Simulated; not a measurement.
Input of the run:

```
crystal:
  lattice:
    - [0.0, 2.46272789, 2.46272789]
    - [2.46272789, 0.0, 2.46272789]
    - [2.46272789, 2.46272789, 0.0]
  atoms:
    - { symbol: "Y", position: [0.0, 0.0, 0.0] }
    - { symbol: "N", position: [0.5, 0.5, 0.5] }
  symmetry: { tolerance: 0.0003 }
kpoints:
  mp_grid: { grid: [9, 9, 9], shift: [0, 0, 0] }
  band_path:
    path:
      - [0.0, 0.0, 0.0]
      - [0.5, 0.0, 0.5]
      - [0.625, 0.25, 0.625]
      - [0.375, 0.375, 0.75]
      - [0.0, 0.0, 0.0]
      - [0.5, 0.5, 0.5]
      - [0.5, 0.25, 0.75]
      - [0.5, 0.0, 0.5]
    npoints: 20
magnetization:
  spin_polarized: false
scf:
  occupations: { method: fermi_dirac, width: 0.0197 }
  lower_state_search: "off"
  max_iter: 200
hamiltonian:
  pseudopotentials: { kind: paw }
  xc: r2scan
basis:
  ecutwfc: 500
  fft_grid_basis: typed
output:
  forces: true
  stress: true
  eigenvalues: true
  bader: true
  populations: true
  elf: true
  write_potential: true
  volumetric_format: npy
  dos:
    e_range: [-12, 8]
    de: 0.05
    projected: { site_lists: { "N": ["N"], "Y": ["Y"] } }
  write_density: true
checkpoint:
  read: saved_state
```

Launched with:
```bash
dft run input.yaml --threads 1 --pin off --max-ram 2560MiB --backend cpu --events-out ev --progress --plain --runs-dir out
```

What will the band structure look like? The path is Γ–X–U–K–Γ–L–W–X.

A semiconductor. The gap along this path is 0.61 eV and indirect, from the valence-band top at Γ to the conduction-band bottom at X; the smallest direct gap is 1.03 eV, at X. Three bands meet at the valence-band top at Γ: it is triply degenerate (spin aside). The direct gaps are 1.03 eV at X, 5.94 eV at W and 3.52 eV at Γ.

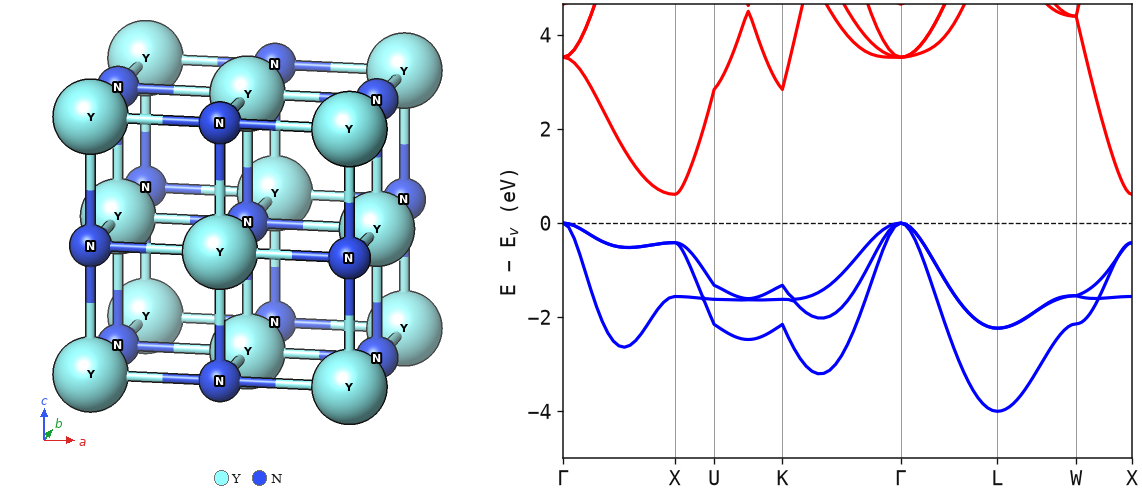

Band structure, beside the structure. Energies are counted from the top of the valence band. The path runs straight from each named point to the next.

Timing: the calculation behind this (2 atoms in its input) took 13 s on one thread of Intel Xeon Platinum 8488C (Sapphire Rapids), with a peak memory of 0.47 GiB. The host was shared with other jobs. The program was a development build.
